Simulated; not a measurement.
## Electronic structure of GaN in real space

The calculation's input:

```
crystal:
  lattice:
    - [0.0, 2.2741461228, 2.2741461228]
    - [2.3271337275, 0.0, 2.2741461228]
    - [2.3271337275, 2.2741461228, 0.0]
  atoms:
    - { symbol: Ga, position: [-0.0011925716, 0.0011925716, 0.0011925716] }
    - { symbol: "N", position: [0.755936294, 0.744063706, 0.744063706] }
basis:
  ecutwfc: 520.0
kpoints:
  mp_grid: { grid: [10, 10, 10] }
hamiltonian:
  xc: pbe
scf:
  occupations: { method: gaussian, width: 0.05 }
output:
  forces: true
  stress: true
  eigenvalues: true
  write_density: true
  write_potential: true
  elf: true
  volumetric_format: npy
```

Command:

```sh
dft run input.yaml --threads 1 --pin off --max-ram 2048MiB --backend cpu --events-out ev --progress --plain --runs-dir out
```

Below, planes, directions and counts refer to the conventional cell (a = 3.22 Å, b = 3.22 Å, c = 4.65 Å, α = 90.00°, β = 90.00°, γ = 90.00°).

Space group Imm2; a structure from a database of computed crystals, not necessarily the ambient phase; changed on purpose from its base cell (mode 4 frozen in at -0.027 Å, normal strain along x +0.0233); not relaxed (largest force 0.4 eV/Å); computed pressure about −4 GPa in this cell.

Method: DFT PBE, scalar-relativistic, plane waves, PAW.

The density is the valence pseudo-density of a PAW calculation; it isn't the true density close to the nuclei.

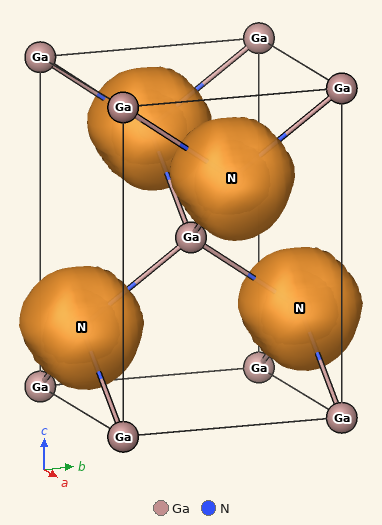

Figure 1. Isosurface of the electron localisation function at 0.75 (orange), seen slightly off an axis. Core shells and regions of very low density are left out. Sticks mark near contacts.

### Where are the electrons localised?

The surface consists of two regions wrapped around N (the valence shell of each), counted in one cell of 4 atoms. Any copies at cell faces, edges or corners count once. Along the contacts the grid gives the following. Ga–N (1.97 Å): the ELF peaks at about 0.85 in the valence shell of N, 0.7 Å from its nucleus, and is about 0.45 at the midpoint.

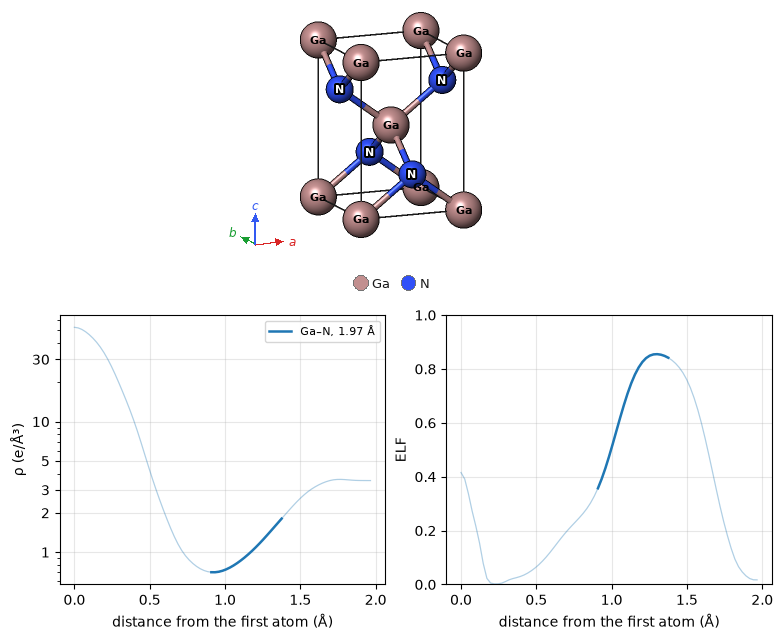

Figure 2. Valence pseudo-density and electron localisation function along straight lines between neighbouring atoms. Thin, pale parts lie inside the atomic spheres. The structure is drawn too.

### What can be read from the curves?

Ga–N (1.97 Å): ρ at the midpoint is about 0.72 e/Å³; the ELF peaks at about 0.85 in the valence shell of N, 0.7 Å from its nucleus, and is about 0.45 at the midpoint.

### Does the calculation give a band gap?

It is gapped, with a Kohn–Sham gap of 1.3 eV on the k-point mesh, an upper bound to the gap of this method.

Cost: the PBE single point behind this (2 atoms in its input) took 9 s of wall time on one thread of Arm Neoverse V1, with a peak memory of 0.37 GiB. The host was shared, and the program was a development build.
